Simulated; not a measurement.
Ta$_{2}$O$_{5}$

Input file:

```
crystal:
  lattice:
    - [-2.651726, 2.651726, 4.793525]
    - [2.651726, -2.651726, 4.793525]
    - [2.651726, 2.651726, -4.793525]
  atoms:
    - { symbol: Ta, position: [0.801911, 0.801911, 0.0] }
    - { symbol: Ta, position: [0.198089, 0.198089, 0.0] }
    - { symbol: O, position: [0.5, 0.5, 0.5] }
    - { symbol: O, position: [0.0, 0.0, 0.5] }
    - { symbol: O, position: [0.0, 0.5, 0.0] }
    - { symbol: O, position: [0.5, 0.0, 0.0] }
    - { symbol: O, position: [0.0, 0.0, 0.0] }
hamiltonian:
  xc: blyp
  pseudopotentials: { kind: paw }
kpoints:
  mp_grid: { grid: [7, 7, 7] }
scf:
  occupations: { method: fermi_dirac, width: 0.05 }
output:
  forces: true
  stress: true
  eigenvalues: true
  write_density: true
  write_potential: true
  elf: true
  volumetric_format: npy
relax:
  f_tol: 0.01
  max_steps: 40
  cell: { stress_tol: 0.05 }
```

Run with:

```sh
dft run input.yaml --threads 4 --pin off --max-ram 11264MiB --backend cpu --events-out ev --progress --plain --runs-dir out
```

Below, planes, directions and counts refer to the conventional cell (a = 5.32 Å, b = 5.32 Å, c = 9.66 Å, α = 90.00°, β = 90.00°, γ = 90.00°).

The fields are those of the run's last geometry, not of the input's.

Space group I4/mmm; a structure from a database of computed crystals, not necessarily the ambient phase.

These are results of Kohn-Sham DFT of a periodic cell, BLYP, built-in PAW, not measurements.

Q: What will maps of the valence pseudo-density and electron localisation function show?

A: Ta–O (1.91 Å): ρ at the midpoint is about 1.1 e/Å³; the ELF peaks at about 0.80 in the valence shell of O, 0.6 Å from its nucleus, and drops to about 0.25 between the two atoms (no localised pair shows between them).

Q: Does the calculation give a band gap?

A: It is gapped, with a Kohn–Sham gap of 1.7 eV on the k-point mesh, an upper bound to the gap of this method.

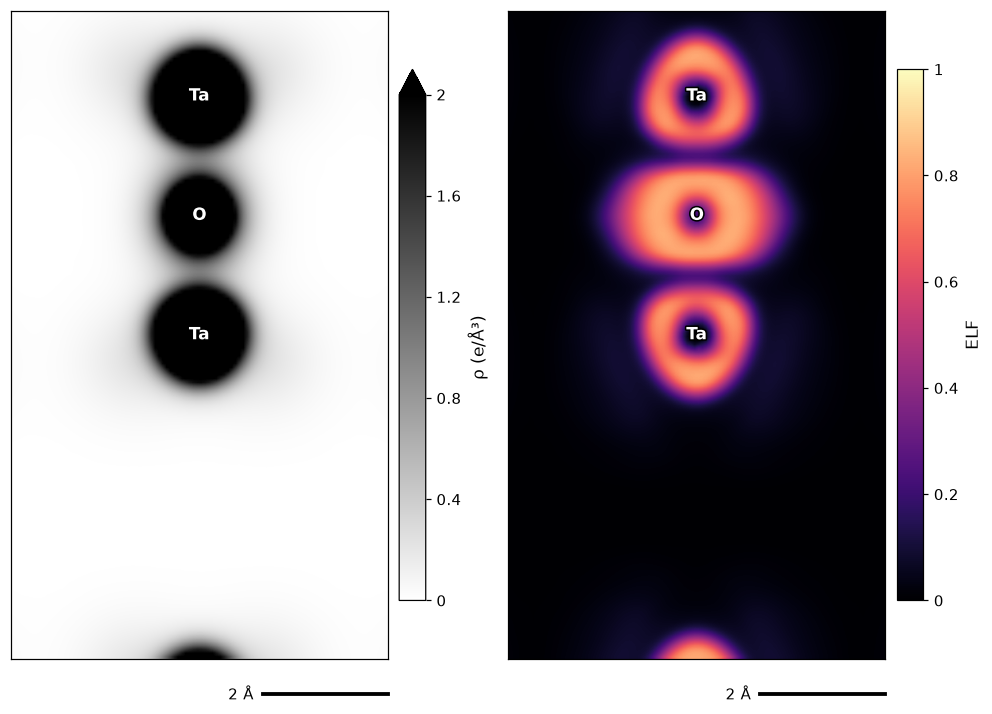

Computed valence pseudo-density and electron localisation function on the (010) plane of the conventional cell, in this order. 

The density is the valence pseudo-density of a PAW calculation; it isn't the true density close to the nuclei.

The BLYP cell relaxation behind this (7 atoms in its input) took 16 s on 4 threads of Arm Neoverse V2, with a peak memory of 0.56 GiB. The host was shared with other jobs. The program was a development build.
